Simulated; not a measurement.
Read the following structure.

```
Mo
1.0
     3.12934    0.00000    0.00000
     0.00000    3.12934    0.00000
     0.00000    0.00000    3.12934
Mo
2
Direct
  0.00000 0.00000 0.00000
  0.50000 0.50000 0.50000
```

Question: Work out the structure from the coordinates.

Answer: The element is molybdenum. It belongs to space group Im-3m (No. 229) and has a body-centred cubic lattice. It belongs to the family called body-centred cubic (W type). The cell holds two atoms. About every Mo there are eight Mo in a cubic arrangement at 2.71 Å. Some metal-metal contacts may not be counted. The bonds build a three-dimensional framework.

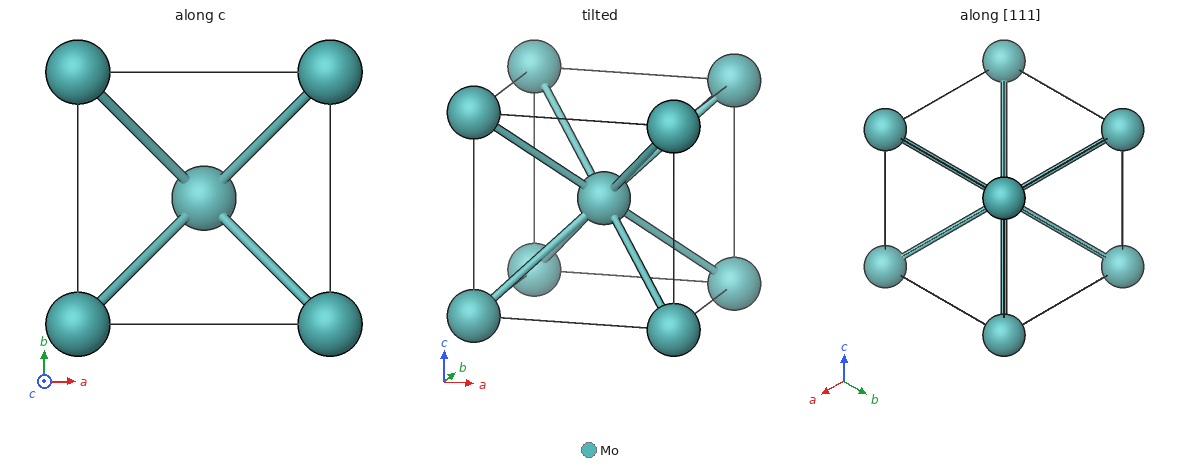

Ball-and-stick representation of a periodic structure, projected along the c axis, slightly off an axis and along [111]. The conventional unit cell is outlined; an atom on or near a face, edge or corner is repeated at each equivalent position.

Provenance: a structure listed in the Materials Project. Earlier steps of the study may have refined or changed the cell and positions. An electronic-structure calculation with the program was run on it.

Cost: a run of the PBEsol single point behind this (2 atoms in its input) took 4.2 s of wall time on one thread of Arm Neoverse V2, with a peak memory of 0.34 GiB. The command was `dft run input.yaml --threads 1 --pin off --max-ram 2560MiB --backend cpu --events-out ev --progress --plain --runs-dir out`. The host was shared, so the time is rough. The program was a development build.
